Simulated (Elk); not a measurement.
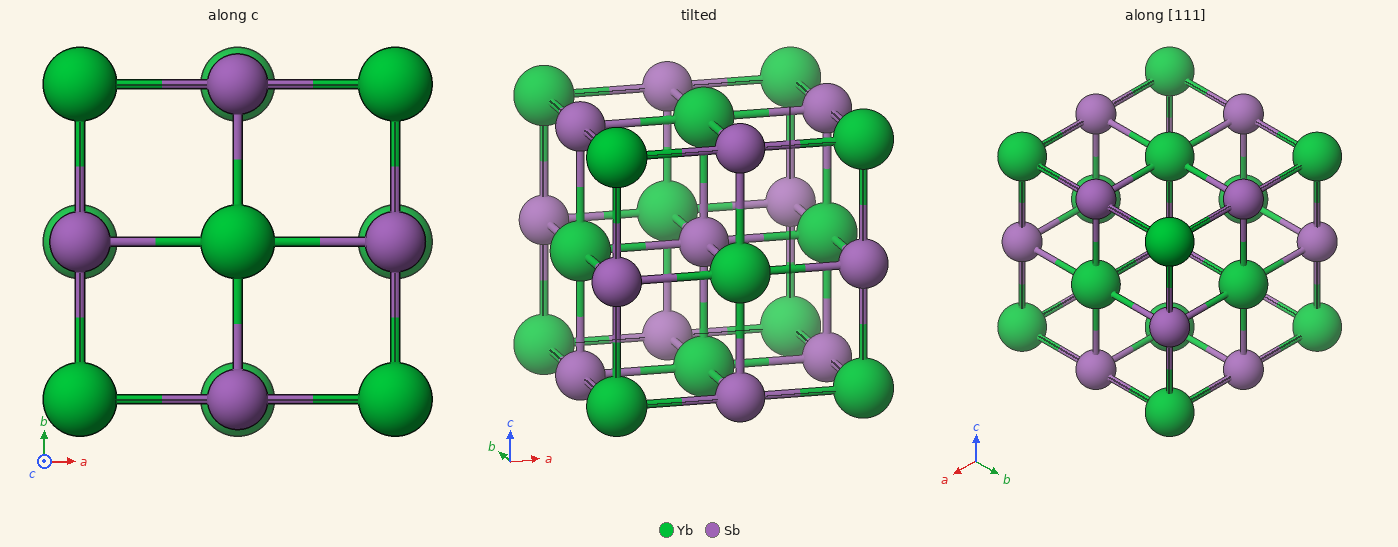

An orthographic ball-and-stick view of the structure, along the c axis, slightly off an axis and along [111]. One conventional unit cell is framed, with atoms on its boundary repeated.

Edges and angles: a = 5.92 Å, b = 5.92 Å, c = 5.92 Å, α = 90.00°, β = 90.00°, γ = 90.00°.

Bonding distances used: Sb–Yb up to 3.73 Å (cut-off distances).

What composition does the cell have?

Answer. YbSb. The cell holds 4 Yb, 4 Sb, counting shared atoms by their share.

To which lattice type does it belong?

Answer. Face-centred cubic.

What is the Hermann-Mauguin symbol of the space group?

Answer. Fm-3m (No. 225), with Yb on 4a and Sb on 4b.

Which textbook structure type do you recognise?

Answer. Rock salt (NaCl type).

Give the coordination environment of Sb.

Answer. Six Yb in an octahedral arrangement at about 3.0 Å.

The cell started as a structure as deposited in the Crystallography Open Database. Earlier steps of the study may have refined or changed the cell and positions. An electronic-structure calculation with Elk was run on it.

The Elk run behind this (2 atoms in its input) took 52 s of wall time on one thread (processor not recorded).
